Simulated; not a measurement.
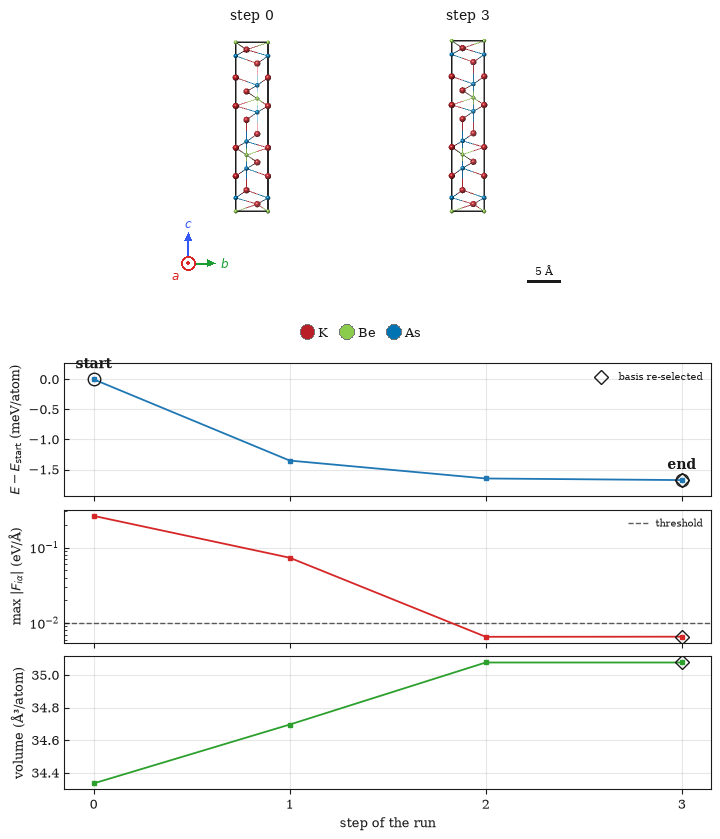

First and last geometry of a relaxation of a crystal of K₄BeAs₂ (built on the database type), with the history of the run. Style: ball-and-stick. Shown: the conventional cell (3 times the calculation's cell), along the a axis. Lengths and directions refer to the drawn axes.

Case: structure reported for this formula (R-3m, No. 166).

The calculation used DFT PBE, scalar-relativistic, plane waves, PAW.

Input file:
```yaml
crystal:
  lattice:
    - [2.8403498893, 1.6398767732, 8.6]
    - [-2.8403498893, 1.6398767732, 8.6]
    - [0.0, -3.2797535464, 8.6]
  atoms:
    - { symbol: K, position: [0.37615, 0.37615, 0.37615] }
    - { symbol: K, position: [0.62385, 0.62385, 0.62385] }
    - { symbol: K, position: [0.20833, 0.20833, 0.20833] }
    - { symbol: K, position: [0.79167, 0.79167, 0.79167] }
    - { symbol: Be, position: [0.0, 0.0, 0.0] }
    - { symbol: As, position: [0.07985, 0.07985, 0.07985] }
    - { symbol: As, position: [0.92015, 0.92015, 0.92015] }
basis:
  ecutwfc: 420
kpoints:
  mp_grid: { grid: [6, 6, 6] }
hamiltonian:
  xc: pbe
scf:
  occupations: { method: gaussian, width: 0.02 }
output:
  forces: true
  stress: true
  eigenvalues: true
relax:
  adjacent_minimum: "off"
  f_tol: 0.01
  max_steps: 80
  cell: { stress_tol: 0.05 }
```

Run as
```bash
dft run input.yaml --threads 1 --pin off --max-ram 2560MiB --backend cpu --events-out ev --progress --plain --runs-dir out
```

### Did the run converge, and what did it change?

It converged. Over 2 accepted moves (3 points after the start) the energy falls by 1.7 meV per atom. The largest force component goes from 0.26 to 0.0066 eV/Å. The pressure goes from 0.53 to 0.01 GPa. At 1 point the geometry stayed and the basis and grid were re-selected for the new cell (energy shift of less than 0.05 meV per atom at most each time). The largest moves relative to the cell, 0.012 Å, are those of K3 and K4. K4 goes along −c. By element the largest moves are K 0.012 Å, As 0.006 Å. Be stays in place. The volume changes by +2.2 %, with a = b 5.681 → 5.715 Å (+0.6 %), c 25.800 → 26.044 Å (+0.9 %). Some distances before and after: K3–As6 3.315 → 3.352 Å, Be5–As6 2.060 → 2.086 Å, K1–As6 3.416 → 3.439 Å, K1–Be5 3.461 → 3.483 Å. The space group stays R-3m (No. 166).

Time and hardware: the PBE cell relaxation behind this (7 atoms in its input) took 67 s on one thread of virtual AMD Turin (Zen 5), with a peak memory of 0.65 GiB. The host was shared, so the time is rough. The program was a development build.
